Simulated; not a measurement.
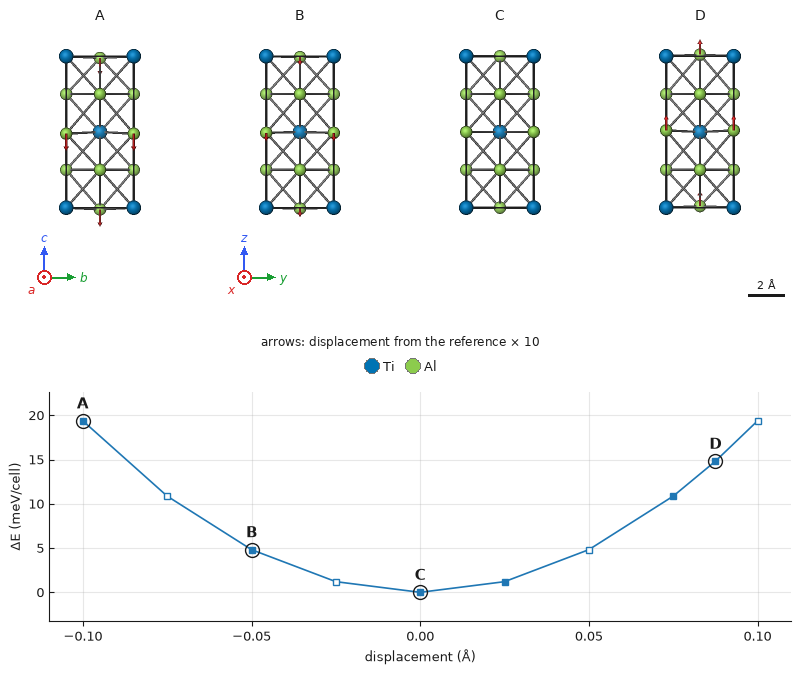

A scan of crystalline TiAl₃ (I4/mmm): an Al atom (one in each cell of 4 atoms) is moved along Cartesian [0 0 1], all else fixed. The lettered frames are marked on the plot. Hollow markers are points alike by symmetry, not computed again. The picture is a ball-and-stick view of the conventional cell (2 times the calculation's cell), seen along the a axis. Red arrows: displacements from the reference. Lengths and directions refer to the drawn axes.

Method: DFT PBE, scalar-relativistic, plane waves, PAW. Set-up: plane-wave cutoff 420 eV; k-point mesh 18 × 18 × 18; occupations gaussian; smearing width 0.15 eV; no spin polarisation. Energies (free energies at the smearing named) are counted from the relaxed crystal.

Question: What does the scan show?

Answer: The lowest computed point lies at the displacement 0.00 Å (0.0 meV/cell). A fit over the points gives a curvature at zero of about 3.9 eV/Å². The well is symmetric. The distortion takes the space group from I4/mmm to I4mm.

The computed points:

```
displacement (Å)  ΔE (meV/cell)
         −0.1000           19.4
         −0.0750           10.9
         −0.0500            4.8
         −0.0250            1.2
          0.0000            0.0
          0.0250            1.2
          0.0500            4.8
          0.0750           10.9
          0.0875           14.8
          0.1000           19.4
```

Points that are alike by symmetry were computed once.

Run times: 6 of the runs behind this (PBE single point; inputs of 4 atoms) took 57 s to 1.7 min of wall time each (median 95 s), on one thread of Intel Xeon at 2.5 GHz (Skylake/Cascade Lake). Launch command: `dft run input.yaml --threads 1 --pin off --max-ram 2560MiB --backend cpu --events-out ev --progress --plain --runs-dir out`. The hosts were shared, and the program was a development build.
